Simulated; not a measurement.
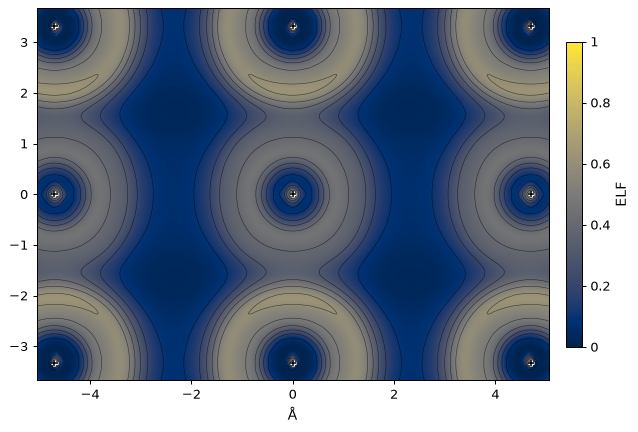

The ELF on a plane through atoms (crosses mark nuclei in the plane).

Level of theory: DFT PBEsol, scalar-relativistic, plane waves, PAW.

Candidates:
A. SrC₂, a = 4.05 Å, b = 4.05 Å, c = 6.74 Å, α = 90.00°, β = 90.00°, γ = 90.00°. Space group I4/mmm.
B. BiTe, a = 7.23 Å, b = 4.70 Å, c = 4.39 Å, α = 90.00°, β = 115.55°, γ = 90.00°. Space group C2/m; a structure from a database of computed crystals, not necessarily the ambient phase; changed on purpose from its base cell (strain -0.0300 x Voigt [1, -1, 0, 0, 0, 0], atoms carried along); computed pressure about −2 GPa in this cell; computed without spin polarisation.
C. HfSi, a = 3.85 Å, b = 7.61 Å, c = 4.64 Å, α = 90.00°, β = 90.00°, γ = 90.00°. Space group Cmmm.

Which candidate gave the map?

Answer. Candidate B: BiTe on the (101̄) plane of the conventional cell, which holds Bi and Te. Bi–Te (3.32 Å): the ELF peaks at about 0.65 in the valence shell of Te, 1.3 Å from its nucleus, and drops to about 0.35 between the two atoms.

Wall time of the runs: PBEsol single point (2 atoms), 40 s on one thread; PBEsol cell relaxation (2 runs, 3 to 8 atoms), 35 s to 4 min each on 1 to 2 threads. They ran on various Arm Neoverse processors. This isn't a like-for-like benchmark. The hosts were shared with other jobs. The program was a development build.
